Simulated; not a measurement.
## Geometry relaxation, with input and output: BiSi₇O₁₆ (part 3 of 3)

Continued. System: BiSi₇O₁₆ (defect cell, 24 atoms in the cell). Method: DFT PBE, scalar-relativistic, plane waves, PAW, spin-polarised; cutoff 420 eV, 2×2×2 k-mesh, Gaussian smearing of 0.02 eV, collinear spins. The structure derives from a Materials Project entry. It belongs to a series of runs on one base structure; here: Bi_Si, charge +0, atoms relaxed at the host's cell.

Geometry of the input (Å; fractional positions):
```
5.0263  -5.0263  0.0000
-5.0263  -5.0263  0.0000
0.0000  0.0000  -7.3717
Bi 0.5000  0.5000  0.0000
Si 0.0000  0.5000  0.5000
Si 0.0000  1.0000  1.0000
Si 0.5000  1.0000  0.5000
Si 0.7500  0.2500  0.2500
Si 0.2500  0.2500  0.7500
Si 0.2500  0.7500  0.2500
Si 0.7500  0.7500  0.7500
O  0.9212  0.3288  0.3750
O  0.4212  0.3288  0.8750
O  0.4212  0.8288  0.3750
O  0.9212  0.8288  0.8750
O  0.8288  0.0788  0.1250
O  0.3288  0.0788  0.6250
O  0.3288  0.5788  0.1250
O  0.8288  0.5788  0.6250
O  0.6712  0.4212  0.1250
O  0.1712  0.4212  0.6250
O  0.1712  0.9212  0.1250
O  0.6712  0.9212  0.6250
O  0.5788  0.1712  0.3750
O  0.0788  0.1712  0.8750
O  0.0788  0.6712  0.3750
O  0.5788  0.6712  0.8750
```

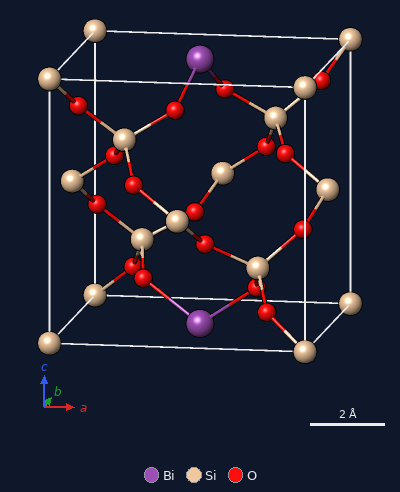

Figure 1. The geometry at step 4 of the log (ball-and-stick view of the cell of the calculation, seen slightly off an axis).

Output, continued
```
--- Relaxed structure (7 steps of the walk, 7 accepted, 0 SCFs on fresh bases) ---
  F+E_penalty+E_count = -25946.18916755 eV   max|allowed force component| = 7.851e-3 eV/Å
  atoms:
    - { symbol: Bi, position: [0.5, 0.5, -1.5197820751244475e-19] }
    - { symbol: Si, position: [0.0, 0.5, 0.5402078643010607] }
    - { symbol: Si, position: [0.0, 1.0, 1.0] }
    - { symbol: Si, position: [0.5, 1.0, 0.45979213569893934] }
    - { symbol: Si, position: [0.776049966697435, 0.26660206987630536, 0.2681771622438061] }
    - { symbol: Si, position: [0.2666020698763053, 0.22395003330256497, 0.731822837756194] }
    - { symbol: Si, position: [0.22395003330256497, 0.7333979301236946, 0.2681771622438061] }
    - { symbol: Si, position: [0.7333979301236947, 0.7760499666974351, 0.731822837756194] }
    - { symbol: O, position: [0.9289704860370479, 0.31588130501986333, 0.4260444294209537] }
    - { symbol: O, position: [0.46757852920993703, 0.26055170065215716, 0.8333365574819916] }
    - { symbol: O, position: [0.4240606787361206, 0.8198664868567742, 0.34251439577086223] }
    - { symbol: O, position: [0.8902878001018532, 0.8533815507752079, 0.8713035140132397] }
    - { symbol: O, position: [0.8533815507752076, 0.10971219989814701, 0.1286964859867604] }
    - { symbol: O, position: [0.3158813050198632, 0.07102951396295228, 0.5739555705790464] }
    - { symbol: O, position: [0.26055170065215727, 0.5324214707900631, 0.16666344251800838] }
    - { symbol: O, position: [0.8198664868567741, 0.5759393212638796, 0.6574856042291378] }
    - { symbol: O, position: [0.7394482993478426, 0.467578529209937, 0.16666344251800838] }
    - { symbol: O, position: [0.18013351314322607, 0.4240606787361206, 0.6574856042291378] }
    - { symbol: O, position: [0.14661844922479245, 0.890287800101853, 0.1286964859867604] }
    - { symbol: O, position: [0.6841186949801369, 0.9289704860370479, 0.5739555705790464] }
    - { symbol: O, position: [0.5759393212638796, 0.1801335131432261, 0.34251439577086223] }
    - { symbol: O, position: [0.10971219989814698, 0.14661844922479242, 0.8713035140132397] }
    - { symbol: O, position: [0.07102951396295215, 0.6841186949801368, 0.4260444294209537] }
    - { symbol: O, position: [0.5324214707900629, 0.7394482993478427, 0.8333365574819916] }
--- Löwdin populations: 24 sites ---
  site symbol       q [e]    m [muB]
     0     Bi     13.2101     0.1824
     1     Si      2.2050    -0.0007
     2     Si      2.1806     0.0003
     3     Si      2.2050    -0.0007
     4     Si      2.2374     0.0000
     5     Si      2.2374     0.0000
     6     Si      2.2374     0.0000
     7     Si      2.2374     0.0000
     8      O      6.7783     0.0185
     9      O      6.7611     0.1824
    10      O      6.7940    -0.0001
    11      O      6.7995     0.0004
    12      O      6.7995     0.0004
    13      O      6.7783     0.0185
    14      O      6.7611     0.1824
    15      O      6.7940    -0.0001
    16      O      6.7611     0.1824
    17      O      6.7940    -0.0001
    18      O      6.7995     0.0004
    19      O      6.7783     0.0185
    20      O      6.7940    -0.0001
    21      O      6.7995     0.0004
    22      O      6.7783     0.0185
    23      O      6.7611     0.1824
  spilling = 0.012360 (of n_electrons = 139.000000)
```

Trajectory as extended XYZ (Å, eV, eV/Å), 7 frames, from step=1 to step=7
```
24
Lattice="5.0263 -5.0263 0.0000 -5.0263 -5.0263 0.0000 0.0000 0.0000 -7.3717" Properties=species:S:1:pos:R:3:forces:R:3 step=1 energy=-25929.95171
Bi    0.0000   -5.0263    0.0000    0.0000   0.0000   0.0000
Si   -2.5131   -2.5131   -3.6859    0.0000   0.0000   0.1076
Si   -5.0263   -5.0263   -7.3717    0.0000   0.0000   0.0000
Si   -2.5131   -7.5394   -3.6859    0.0000   0.0000  -0.1076
Si    2.5131   -5.0263   -1.8429    0.6558  -0.1132  -0.4720
Si    0.0000   -2.5131   -5.5288    0.1132   0.6558   0.4720
Si   -2.5131   -5.0263   -1.8429   -0.6558   0.1132  -0.4720
Si    0.0000   -7.5394   -5.5288   -0.1132  -0.6558   0.4720
O     2.9780   -6.2829   -2.7644    0.0733  -0.0379  -0.0921
O     0.4648   -3.7697   -6.4503    6.8874  18.7325  13.7620
O    -2.0483   -6.2829   -2.7644    0.0749   0.0386   0.0651
O     0.4648   -8.7960   -6.4503    0.0580  -0.0062  -0.0101
O     3.7697   -4.5615   -0.9215    0.0062   0.0580   0.0101
O     1.2566   -2.0483   -4.6073    0.0379   0.0733   0.0921
O    -1.2566   -4.5615   -0.9215  -18.7325   6.8874 -13.7620
O     1.2566   -7.0746   -4.6073   -0.0386   0.0749  -0.0651
O     1.2566   -5.4911   -0.9215   18.7325  -6.8874 -13.7620
O    -1.2566   -2.9780   -4.6073    0.0386  -0.0749  -0.0651
O    -3.7697   -5.4911   -0.9215   -0.0062  -0.0580   0.0101
O    -1.2566   -8.0043   -4.6073   -0.0379  -0.0733   0.0921
O     2.0483   -3.7697   -2.7644   -0.0749  -0.0386   0.0651
O    -0.4648   -1.2566   -6.4503   -0.0580   0.0062  -0.0101
O    -2.9780   -3.7697   -2.7644   -0.0733   0.0379  -0.0921
O    -0.4648   -6.2829   -6.4503   -6.8874 -18.7325  13.7620
24
Lattice="5.0263 -5.0263 0.0000 -5.0263 -5.0263 0.0000 0.0000 0.0000 -7.3717" Properties=species:S:1:pos:R:3:forces:R:3 step=2 energy=-25941.61850
Bi    0.0000   -5.0263    0.0000    0.0000   0.0000   0.0000
Si   -2.5131   -2.5131   -3.6934    0.0000   0.0000   0.2262
Si   -5.0263   -5.0263   -7.3717    0.0000   0.0000   0.0000
Si   -2.5131   -7.5394   -3.6784    0.0000   0.0000  -0.2262
Si    2.5879   -5.0282   -1.8980    0.8223   0.3124  -0.6065
Si    0.0019   -2.4384   -5.4737   -0.3124   0.8223   0.6065
Si   -2.5879   -5.0244   -1.8980   -0.8223  -0.3124  -0.6065
Si   -0.0019   -7.6142   -5.4737    0.3124  -0.8223   0.6065
O     3.0194   -6.2890   -2.7981    0.5855  -0.2314  -0.5860
O     0.5483   -3.6288   -6.3446    3.1757   4.9970   3.6450
O    -2.0557   -6.2799   -2.7727    0.1186  -0.0321   0.0625
O     0.4741   -8.8200   -6.4378    0.3166  -0.2432   0.0706
O     3.7937   -4.5522   -0.9339    0.2432   0.3166  -0.0706
O     1.2627   -2.0069   -4.5736    0.2314   0.5855   0.5860
O    -1.3975   -4.4780   -1.0271   -4.9970   3.1757  -3.6450
O     1.2536   -7.0820   -4.5990    0.0321   0.1186  -0.0625
O     1.3975   -5.5746   -1.0271    4.9970  -3.1757  -3.6450
O    -1.2536   -2.9706   -4.5990   -0.0321  -0.1186  -0.0625
O    -3.7937   -5.5004   -0.9339   -0.2432  -0.3166  -0.0706
O    -1.2627   -8.0457   -4.5736   -0.2314  -0.5855   0.5860
O     2.0557   -3.7727   -2.7727   -0.1186   0.0321   0.0625
O    -0.4741   -1.2326   -6.4378   -0.3166   0.2432   0.0706
O    -3.0194   -3.7636   -2.7981   -0.5855   0.2314  -0.5860
O    -0.5483   -6.4238   -6.3446   -3.1757  -4.9970   3.6450
24
Lattice="5.0263 -5.0263 0.0000 -5.0263 -5.0263 0.0000 0.0000 0.0000 -7.3717" Properties=species:S:1:pos:R:3:forces:R:3 step=3 energy=-25944.65095
Bi    0.0000   -5.0263    0.0000    0.0000   0.0000   0.0000
Si   -2.5131   -2.5131   -3.7533    0.0000   0.0000   0.2738
Si   -5.0263   -5.0263   -7.3717    0.0000   0.0000   0.0000
Si   -2.5131   -7.5394   -3.6184    0.0000   0.0000  -0.2738
Si    2.6298   -5.0704   -1.9344    0.5563   0.4741  -0.3949
Si    0.0441   -2.3965   -5.4373   -0.4741   0.5563   0.3949
Si   -2.6298   -4.9822   -1.9344   -0.5563  -0.4741  -0.3949
Si   -0.0441   -7.6561   -5.4373    0.4741  -0.5563   0.3949
O     3.0658   -6.3051   -2.8675    0.7087   0.0801  -0.5756
O     0.6885   -3.5545   -6.2842    1.9051   0.6180   0.4635
O    -2.0458   -6.2635   -2.7418    0.1898  -0.0769   0.1464
O     0.4603   -8.8286   -6.4272    0.3148  -0.1681   0.1870
O     3.8023   -4.5660   -0.9446    0.1681   0.3148  -0.1870
O     1.2788   -1.9605   -4.5043   -0.0801   0.7087   0.5756
O    -1.4718   -4.3378   -1.0876   -0.6180   1.9051  -0.4635
O     1.2372   -7.0721   -4.6299    0.0769   0.1898  -0.1464
O     1.4718   -5.7148   -1.0876    0.6180  -1.9051  -0.4635
O    -1.2372   -2.9804   -4.6299   -0.0769  -0.1898  -0.1464
O    -3.8023   -5.4866   -0.9446   -0.1681  -0.3148  -0.1870
O    -1.2788   -8.0921   -4.5043    0.0801  -0.7087   0.5756
O     2.0458   -3.7891   -2.7418   -0.1898   0.0769   0.1464
O    -0.4603   -1.2239   -6.4272   -0.3148   0.1681   0.1870
O    -3.0658   -3.7475   -2.8675   -0.7087  -0.0801  -0.5756
O    -0.6885   -6.4981   -6.2842   -1.9051  -0.6180   0.4635
24
Lattice="5.0263 -5.0263 0.0000 -5.0263 -5.0263 0.0000 0.0000 0.0000 -7.3717" Properties=species:S:1:pos:R:3:forces:R:3 step=4 energy=-25945.86598
Bi    0.0000   -5.0263    0.0000    0.0000   0.0000   0.0000
Si   -2.5131   -2.5131   -3.8527    0.0000   0.0000   0.3713
Si   -5.0263   -5.0263   -7.3717    0.0000   0.0000   0.0000
Si   -2.5131   -7.5394   -3.5191    0.0000   0.0000  -0.3713
Si    2.6064   -5.1408   -1.9448    0.1409   0.0322  -0.1618
Si    0.1145   -2.4199   -5.4269   -0.0322   0.1409   0.1618
Si   -2.6064   -4.9117   -1.9448   -0.1409  -0.0322  -0.1618
Si   -0.1145   -7.6327   -5.4269    0.0322  -0.1409   0.1618
O     3.1017   -6.2971   -2.9748    0.2784   0.2158  -0.3009
O     0.8828   -3.5774   -6.2426    0.7516   0.2496   0.2420
O    -1.9996   -6.2523   -2.6614    0.0754  -0.0655   0.1624
O     0.4031   -8.8021   -6.4241    0.0333  -0.1197   0.0805
O     3.7758   -4.6232   -0.9476    0.1197   0.0333  -0.0805
O     1.2708   -1.9246   -4.3969   -0.2158   0.2784   0.3009
O    -1.4489   -4.1435   -1.1291   -0.2496   0.7516  -0.2420
O     1.2260   -7.0259   -4.7104    0.0655   0.0754  -0.1624
O     1.4489   -5.9091   -1.1291    0.2496  -0.7516  -0.2420
O    -1.2260   -3.0267   -4.7104   -0.0655  -0.0754  -0.1624
O    -3.7758   -5.4294   -0.9476   -0.1197  -0.0333  -0.0805
O    -1.2708   -8.1280   -4.3969    0.2158  -0.2784   0.3009
O     1.9996   -3.8003   -2.6614   -0.0754   0.0655   0.1624
O    -0.4031   -1.2505   -6.4241   -0.0333   0.1197   0.0805
O    -3.1017   -3.7555   -2.9748   -0.2784  -0.2158  -0.3009
O    -0.8828   -6.4752   -6.2426   -0.7516  -0.2496   0.2420
24
Lattice="5.0263 -5.0263 0.0000 -5.0263 -5.0263 0.0000 0.0000 0.0000 -7.3717" Properties=species:S:1:pos:R:3:forces:R:3 step=5 energy=-25946.17520
Bi    0.0000   -5.0263    0.0000    0.0000   0.0000   0.0000
Si   -2.5131   -2.5131   -3.9610    0.0000   0.0000  -0.2953
Si   -5.0263   -5.0263   -7.3717    0.0000   0.0000   0.0000
Si   -2.5131   -7.5394   -3.4107    0.0000   0.0000   0.2953
Si    2.5679   -5.2303   -1.9853    0.0635   0.2372   0.0782
Si    0.2040   -2.4584   -5.3864   -0.2372   0.0635  -0.0782
Si   -2.5679   -4.8223   -1.9853   -0.0635  -0.2372   0.0782
Si   -0.2040   -7.5942   -5.3864    0.2372  -0.0635  -0.0782
O     3.0944   -6.2523   -3.1372    0.0383  -0.0775  -0.0154
O     1.0246   -3.6548   -6.1247    0.0887  -0.1513  -0.1832
O    -1.9833   -6.2559   -2.5388   -0.0587  -0.0425  -0.0689
O     0.2124   -8.7713   -6.4150   -0.0323   0.0607  -0.0104
O     3.7450   -4.8139   -0.9567   -0.0607  -0.0323   0.0104
O     1.2260   -1.9319   -4.2346    0.0775   0.0383   0.0154
O    -1.3715   -4.0017   -1.2470    0.1513   0.0887   0.1832
O     1.2296   -7.0096   -4.8329    0.0425  -0.0587   0.0689
O     1.3715   -6.0509   -1.2470   -0.1513  -0.0887   0.1832
O    -1.2296   -3.0430   -4.8329   -0.0425   0.0587   0.0689
O    -3.7450   -5.2386   -0.9567    0.0607   0.0323   0.0104
O    -1.2260   -8.1207   -4.2346   -0.0775  -0.0383   0.0154
O     1.9833   -3.7967   -2.5388    0.0587   0.0425  -0.0689
O    -0.2124   -1.2812   -6.4150    0.0323  -0.0607  -0.0104
O    -3.0944   -3.8002   -3.1372   -0.0383   0.0775  -0.0154
O    -1.0246   -6.3978   -6.1247   -0.0887   0.1513  -0.1832
24
Lattice="5.0263 -5.0263 0.0000 -5.0263 -5.0263 0.0000 0.0000 0.0000 -7.3717" Properties=species:S:1:pos:R:3:forces:R:3 step=6 energy=-25946.18865
Bi    0.0000   -5.0263    0.0000    0.0000   0.0000   0.0000
Si   -2.5131   -2.5131   -3.9811    0.0000   0.0000   0.0225
Si   -5.0263   -5.0263   -7.3717    0.0000   0.0000   0.0000
Si   -2.5131   -7.5394   -3.3906    0.0000   0.0000  -0.0225
Si    2.5586   -5.2394   -1.9776    0.0554  -0.0185   0.0356
Si    0.2131   -2.4677   -5.3941    0.0185   0.0554  -0.0356
Si   -2.5586   -4.8132   -1.9776   -0.0554   0.0185   0.0356
Si   -0.2131   -7.5849   -5.3941   -0.0185  -0.0554  -0.0356
O     3.0829   -6.2582   -3.1379   -0.0049   0.0031  -0.0197
O     1.0424   -3.6601   -6.1423   -0.0235  -0.0120  -0.0057
O    -1.9870   -6.2530   -2.5265   -0.0066   0.0060   0.0028
O     0.1867   -8.7639   -6.4228   -0.0019   0.0229   0.0143
O     3.7376   -4.8396   -0.9489   -0.0229  -0.0019  -0.0143
O     1.2319   -1.9434   -4.2338   -0.0031  -0.0049   0.0197
O    -1.3662   -3.9839   -1.2294    0.0120  -0.0235   0.0057
O     1.2267   -7.0133   -4.8453   -0.0060  -0.0066  -0.0028
O     1.3662   -6.0687   -1.2294   -0.0120   0.0235   0.0057
O    -1.2267   -3.0393   -4.8453    0.0060   0.0066  -0.0028
O    -3.7376   -5.2130   -0.9489    0.0229   0.0019  -0.0143
O    -1.2319   -8.1092   -4.2338    0.0031   0.0049   0.0197
O     1.9870   -3.7996   -2.5265    0.0066  -0.0060   0.0028
O    -0.1867   -1.2887   -6.4228    0.0019  -0.0229   0.0143
O    -3.0829   -3.7944   -3.1379    0.0049  -0.0031  -0.0197
O    -1.0424   -6.3925   -6.1423    0.0235   0.0120  -0.0057
24
Lattice="5.0263 -5.0263 0.0000 -5.0263 -5.0263 0.0000 0.0000 0.0000 -7.3717" Properties=species:S:1:pos:R:3:forces:R:3 step=7 energy=-25946.18917
Bi    0.0000   -5.0263    0.0000    0.0000   0.0000   0.0000
Si   -2.5131   -2.5131   -3.9823    0.0000   0.0000  -0.0079
Si   -5.0263   -5.0263   -7.3717    0.0000   0.0000   0.0000
Si   -2.5131   -7.5394   -3.3895    0.0000   0.0000   0.0079
Si    2.5606   -5.2407   -1.9769   -0.0039   0.0007  -0.0028
Si    0.2144   -2.4657   -5.3948   -0.0007  -0.0039   0.0028
Si   -2.5606   -4.8119   -1.9769    0.0039  -0.0007  -0.0028
Si   -0.2144   -7.5869   -5.3948    0.0007   0.0039   0.0028
O     3.0816   -6.2570   -3.1407    0.0025   0.0037   0.0037
O     1.0406   -3.6598   -6.1431    0.0015   0.0000   0.0014
O    -1.9894   -6.2523   -2.5249   -0.0025  -0.0003  -0.0014
O     0.1855   -8.7642   -6.4230    0.0003  -0.0064  -0.0052
O     3.7379   -4.8408   -0.9487    0.0064   0.0003   0.0052
O     1.2307   -1.9447   -4.2310   -0.0037   0.0025  -0.0037
O    -1.3665   -3.9857   -1.2286    0.0000   0.0015  -0.0014
O     1.2261   -7.0157   -4.8468    0.0003  -0.0025   0.0014
O     1.3665   -6.0669   -1.2286    0.0000  -0.0015  -0.0014
O    -1.2261   -3.0369   -4.8468   -0.0003   0.0025   0.0014
O    -3.7379   -5.2118   -0.9487   -0.0064  -0.0003   0.0052
O    -1.2307   -8.1079   -4.2310    0.0037  -0.0025  -0.0037
O     1.9894   -3.8002   -2.5249    0.0025   0.0003  -0.0014
O    -0.1855   -1.2884   -6.4230   -0.0003   0.0064  -0.0052
O    -3.0816   -3.7956   -3.1407   -0.0025  -0.0037   0.0037
O    -1.0406   -6.3928   -6.1431   -0.0015   0.0000   0.0014
```

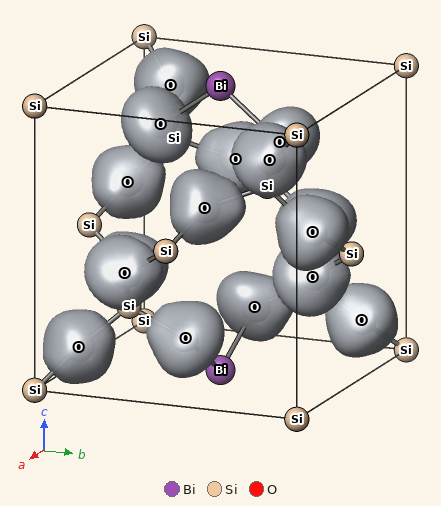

Figure 2. Isosurface of the electron localisation function at 0.7 (grey), seen slightly off an axis. Core shells and regions of very low density are left out. Sticks mark near contacts. The outline is the calculation cell. Bi–O (2.11 Å): the ELF peaks at about 0.75 in the valence shell of O, 0.6 Å from its nucleus, and drops to about 0.25 between the two atoms. The plotted fields are those of the smooth pseudo-waves, so they aren't physical inside the PAW spheres.

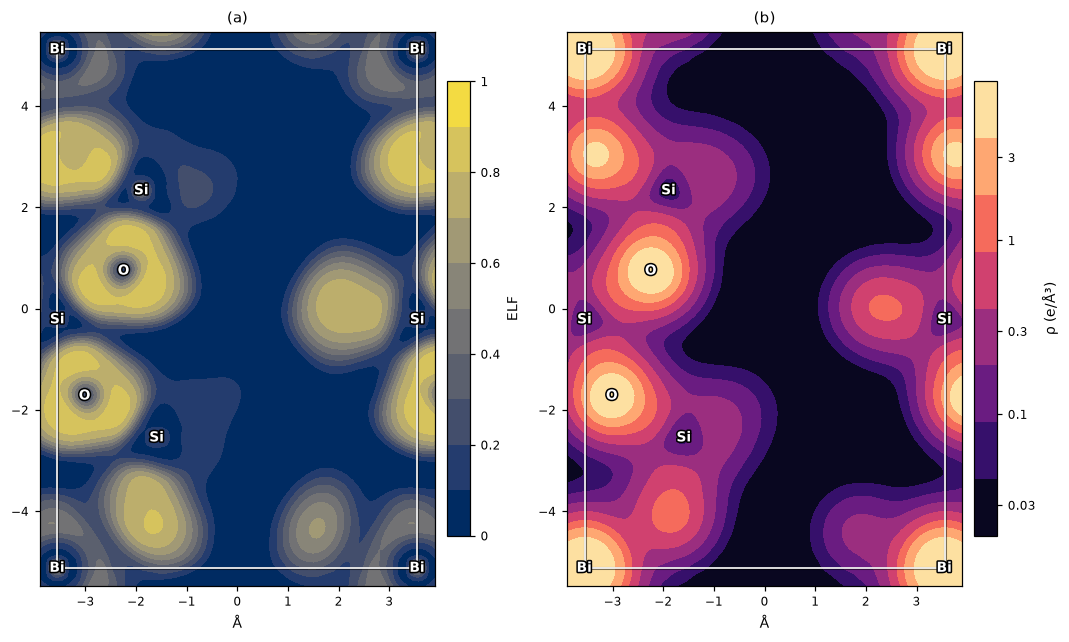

Figure 3. (a) ELF; (b) valence charge density (pseudo) on the (101) plane of the calculation cell. Atoms in the plane: Bi, Si and O. Si–O (1.64 Å): ρ at the midpoint is about 1.2 e/Å³; the ELF peaks at about 0.85 between the atoms (a shared but strongly polarised pair). Away from the nuclei the density in this plane falls to 0.002 e/Å³ at its lowest. The strong features right at Bi lie inside the PAW spheres (semicore, d or f shells) and say nothing about bonding.

Cost: the PBE relaxation behind this (24 atoms in its input) took 14 s of wall time on 8 threads of Arm Neoverse V1, with a peak memory of 0.62 GiB. The command was `dft run input.yaml --threads 8 --pin off --max-ram 16384MiB --backend cpu --events-out ev --progress --plain --runs-dir out`. The machine was shared, so the time is rough. The program was a development build.
